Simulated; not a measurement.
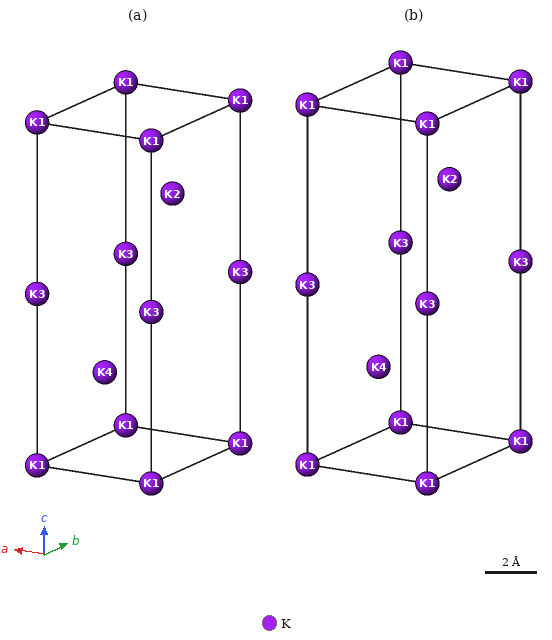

Left: a symmetric starting cell of K. Right: the same structure after one change, at the same scale. The picture is a ball-and-stick view of the cell of the calculation, seen from a free direction.

Method: DFT PBE, scalar-relativistic, plane waves, PAW. Settings: plane-wave cutoff 420 eV; k-point mesh 12 × 12 × 4; occupations gaussian; smearing width 0.1 eV; no spin polarisation.

What distinguishes the right structure from the left one?

Answer. All lengths are scaled by +4.9 % (volume +15.5 %), the atoms keeping their fractional coordinates. No relaxation follows. The starting cell wasn't computed here and needn't be at equilibrium, so the pressure needn't be due to the change alone.

What does the change do?

Answer. The space group stays P6_3/mmc (No. 194). The pressure is −0.5 GPa (not all of it need come from the change, since the unchanged cell can be under pressure at this level too). All forces vanish by symmetry.

Timing: the PBE single point behind this (4 atoms in its input) took 64 s (wall time) on one thread (processor not recorded). Command: `dft run input.yaml --threads 1 --pin off --max-ram 1331MiB --backend cpu --events-out ev --progress --plain --runs-dir out`. The program was a development build.
